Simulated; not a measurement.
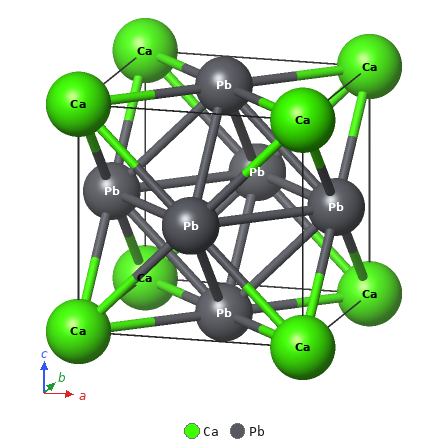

System: CaPb₃, space group Pm-3m (No. 221). The picture shows the conventional cell.

The given structure:
```
CELL_PARAMETERS angstrom
4.86150 0.00000 0.00000
0.00000 4.86150 0.00000
0.00000 0.00000 4.86150
ATOMIC_POSITIONS crystal
Ca 0.00000 0.00000 0.00000
Pb 0.00000 0.50000 0.50000
Pb 0.50000 0.00000 0.50000
Pb 0.50000 0.50000 0.00000
```

Calculation: volume, enthalpy and cell of a crystal along a series of hydrostatic pressures at zero temperature, keeping its symmetry; changes are against the given cell; the k mesh follows the cell and the gap; plane waves with PAW datasets, Γ-centred k mesh. Level: PBEsol, no spin polarisation.

wave cutoff 420 eV; occupations Gaussian; k mesh at zero pressure 10×10×10; smearing width at zero pressure 0.1 eV.

The change of b equals the change of a; the change of c equals the change of a.

Predict the volume change and change of a against applied pressure. The applied pressure takes the values −2, 0, 2, 5, 10, 20, 40 GPa.

The volume change falls from 5.16 % at applied pressure −2 GPa to −31.61 % at 40 GPa. The change of a falls from 1.69 % at applied pressure −2 GPa to −11.89 % at 40 GPa. The solid is metallic at every point.

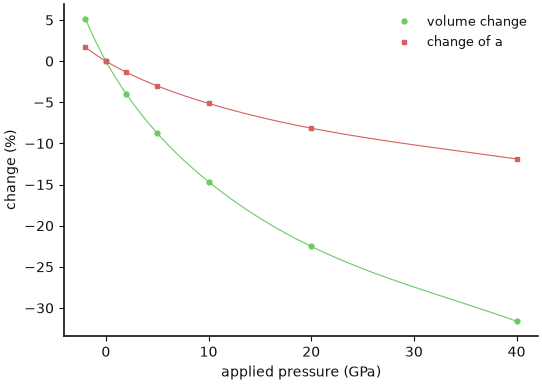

Cost: 7 timed runs behind this (inputs of 4 atoms) needed 33 to 42 s of wall time each (median 38 s), on one thread of Arm Neoverse V2 or Intel Xeon Platinum 8488C (Sapphire Rapids). Of these: PBEsol cell relaxation, 42 s. Launch command: `dft run input.yaml --threads 1 --pin off --max-ram 2560MiB --backend cpu --events-out ev --progress --plain --runs-dir out`. The hosts were shared with other jobs. The program was a development build.
